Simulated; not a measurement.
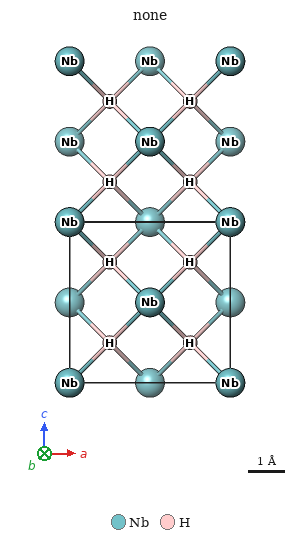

Solid NbH2 (set up in Fm-3m), relaxed (cell and atoms) with several dispersion corrections. The picture shows the result with none. A ball-and-stick model of the conventional cell (4 times the calculation's cell), repeated 1 × 1 × 2 with one cell outlined, seen along the b axis. Lengths and directions refer to the drawn axes.

Computed with an electronic-structure code: PBE, built-in PAW. Settings: plane-wave cutoff 420 eV; k-point mesh 10 × 10 × 10; occupations fermi-dirac; smearing width 0.05 eV; no spin polarisation; cell and atoms relaxed; force threshold 0.01 eV/Å.

```csv
dispersion correction,volume (Å³/atom),a (Å)
none,7.899,4.560
D3(BJ)-ATM,7.671,4.515
D4,?,?
D3(BJ),7.619,4.505
```

Fill in the missing row.

Answer. With D4 the volume falls between D3(BJ) (7.619) and D3(BJ)-ATM (7.671). The calculation gives 7.669 Å³/atom (a = 4.515 Å). In order of volume: D3(BJ) < D4 ≈ D3(BJ)-ATM < none; the spread is 3.7 %.

Whether another phase lies lower wasn't checked.

Time and hardware: 4 timed runs behind this (inputs of 3 atoms) needed 2 to 4.3 s of wall time each, on 2 threads of Intel Xeon Platinum 8375C (Ice Lake). Of these: PBE cell relaxation, 2 s; PBE+D4 cell relaxation, 4.3 s. This isn't a like-for-like benchmark. The hosts were shared, so the times are rough. The program was a development build.
